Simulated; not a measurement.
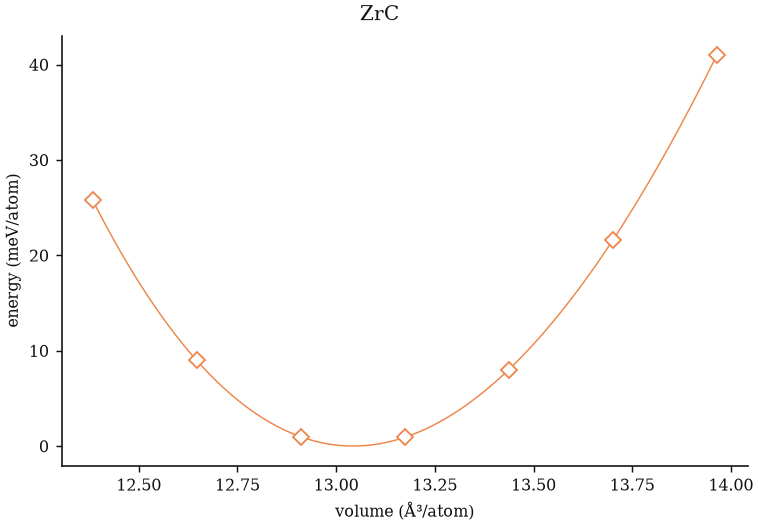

The picture above shows the energy against volume for ZrC, space group P6_3/mmc (No. 194).

Structure:
```
CELL_PARAMETERS angstrom
3.39148 0.00000 0.00000
-1.69574 2.93710 0.00000
0.00000 0.00000 5.29005
ATOMIC_POSITIONS crystal
Zr 0.66667 0.33333 0.75000
Zr 0.33333 0.66667 0.25000
C 0.00000 0.00000 0.50000
C 0.00000 0.00000 0.00000
```

How it was computed, with an electronic-structure code: all-electron LAPW DFT, no spin polarisation; energies at scaled volumes of the given cell, shape and fractions fixed, counted from the fit's minimum, third-order Birch-Murnaghan fit. Level: r2SCAN.

```csv
setting,value
k mesh,9×9×5
occupations,Fermi–Dirac
smearing width,0.05 eV
potentials,"all electron LAPW, scalar relativistic"
program settings,basis error eV/atom 0.002
```

Question: How stiff is the solid, and where is its volume at rest?

Answer: A third-order Birch–Murnaghan fit gives V0 = 13.04 Å³/atom, B0 = 227 GPa and B′ = 4.1.

Caveats: shape and atomic fractions are frozen while scaling, which makes layered, chain and framework solids too stiff.

Run time: the r2SCAN equation of state behind this (4 atoms in its input) needed 1.7 min (wall time) on 2 threads of Arm Neoverse V1. The host was shared, so the time is rough. The program was a development build.
